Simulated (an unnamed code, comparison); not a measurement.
System: Ba₅In₄Bi₅ (tetragonal, noncentrosymmetric), space group P4nc (No. 104).

Computed with the unnamed code: density functional and related methods for the ideal system with static nuclei, beside a published experiment.

- measurement temperature: 293 K

The measurement: single crystal X-ray diffraction; In-flux-grown single crystal.

Settings: LDA: 420 eV, k mesh 4×4×4, own relaxed cell; PBE: 420 eV, k mesh 4×4×4, own relaxed cell; PBE+D3(BJ): 420 eV, k mesh 4×4×4, own relaxed cell; PBEsol: 420 eV, k mesh 4×4×4, own relaxed cell; r2SCAN: 500 eV, k mesh 4×4×4, own relaxed cell.

What does the calculation give for the distance In–Bi(c) by several levels of theory beside the measured value? The cases: LDA; PBE; PBE+D3(BJ); PBEsol; r2SCAN.

The measured value is 3.3830 ± 0.0013 Å. Nearest: PBE. From nearest to farthest: PBE 3.369 (−0.4 %); r2SCAN 3.411 (+0.8 %); PBE+D3(BJ) 3.300 (−2.5 %); PBEsol 3.284 (−2.9 %); LDA 3.247 (−4.0 %) (values in Å). The measurement lies within the span of the levels.

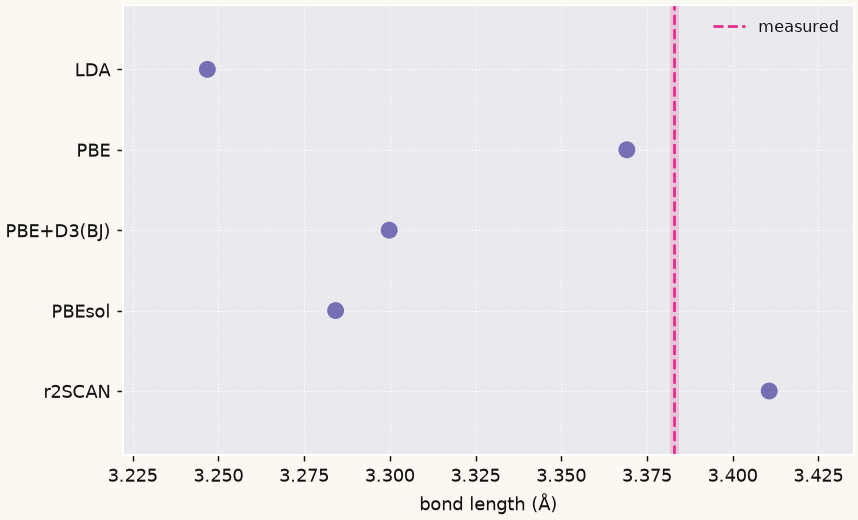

Keep in mind: about the measurement and the calculation: same contact, the longer one from In to Bi on the general site.

Notes kept with the whole set of runs made for this paper; some concern runs or levels that aren't shown here:
- Cells, moduli and phonons were computed without spin-orbit coupling.

Wall time of the runs with 28 atoms in the input, where recorded: PBE single point, 7.1 s; PBE cell relaxation, 3.8 min; LDA cell relaxation, 4.1 min; PBE+D3(BJ) cell relaxation, 4.1 min; PBEsol cell relaxation, 4.2 min; r2SCAN cell relaxation, 6 min. They ran on 8 threads of Intel Xeon 6975P-C (Granite Rapids). Each time covers all that its run computed. The hosts were shared, so the times are rough. The unnamed code was a development build.
